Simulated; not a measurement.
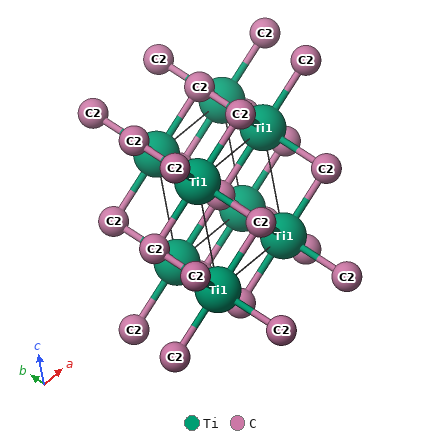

The system is TiC (Fm-3m, No. 225; 2 atoms in the cell); the picture shows the reference structure. 
- The cell is strained homogeneously, by one strain along x and y and another along z, with fractional coordinates fixed (x, y and z along the cube axes).
- First axis: strain along x and y. Second axis: strain along z.
- The scan uses a 5 × 5 grid.
- Energies are in meV/atom, from the lowest grid point.
- The reference cell is the one listed in the database, not relaxed at this level.
- Computed with DFT r2SCAN, scalar-relativistic, plane waves, PAW. Settings: cutoff 500 eV, k-mesh 18×18×18, gaussian smearing 0.15 eV, no spin polarisation.

Its coordinates:

```yaml
crystal:
  lattice:
    - [0.00000, 2.16400, 2.16400]
    - [2.16400, 0.00000, 2.16400]
    - [2.16400, 2.16400, 0.00000]
  atoms:
    - { symbol: Ti, position: [0.00000, 0.00000, 0.00000] }
    - { symbol: C, position: [0.50000, 0.50000, 0.50000] }
```

Range: strain along x and y from −3.0 to 3.0 %; strain along z from −3.0 to 3.0 %.

Q: What will the energy surface look like?

A: The lowest grid point is at strain along x and y = 0.0 %, strain along z = 0.0 %. It is the only kind of minimum in the scanned range. The highest grid point, strain along x and y = −3.0 %, strain along z = −3.0 %, lies 73.4 meV/atom above the lowest. Round the minimum the valley is somewhat tilted: raising strain along x and y shifts the best value of strain along z downwards (coupling k₁₂/√(k₁₁k₂₂) about 0.3).

```tsv
strain along z ↓, strain along x and y →	−3.0	−1.5	0.0	1.5	3.0
3.0	40.3	16.1	13.5	29.6	61.7
1.5	37.5	9.7	3.6	16.2	44.8
0.0	41.3	9.8	0.0	9.0	34.1
−1.5	52.8	17.5	4.0	9.3	30.8
−3.0	73.4	34.2	16.8	18.4	36.2
```

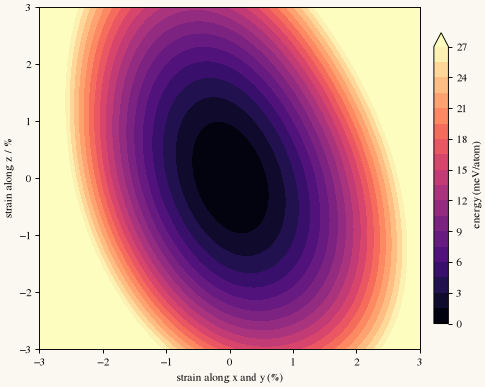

The picture shows filled contours, one colour for all values above the top of the scale. Between grid points the surface is interpolated.
